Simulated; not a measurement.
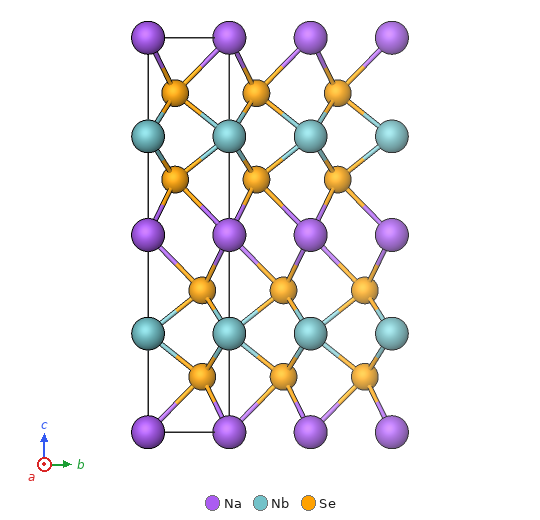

The picture looks along a close-packed row of the hexagonal mesh; c points upwards. Every atom sits on one of the three columns of the mesh; call them A, B, C in the order in which they first turn up. The sequence starts with the first layer at or above the cell's origin.

NaNbSe2 (space group P6_3/mmc, No. 194): coordinates from a relaxation with the program, DFT PBE, scalar-relativistic, plane waves, PAW.

Give the sequence of layers in one repeat, with element and column.

Answer. Na(A) – Se(B) – Nb(A) – Se(B) – Na(A) – Se(C) – Nb(A) – Se(C) (eight layers in 15.02 Å).

How are the Se layers alone stacked?

Answer. Se layers alone: BBCC, a sequence in which some neighbouring layers lie directly above each other.

Which positions between or in the Se layers do the other atoms fill?

Answer. Nb: two trigonal-prismatic sites; Na: two octahedral sites (per hexagonal cell).

A run of the PBE cell relaxation behind this (8 atoms in its input) took 70 s of wall time on 4 threads of Arm Neoverse V1, with a peak memory of 0.85 GiB. The host was shared, and the program was a development build.
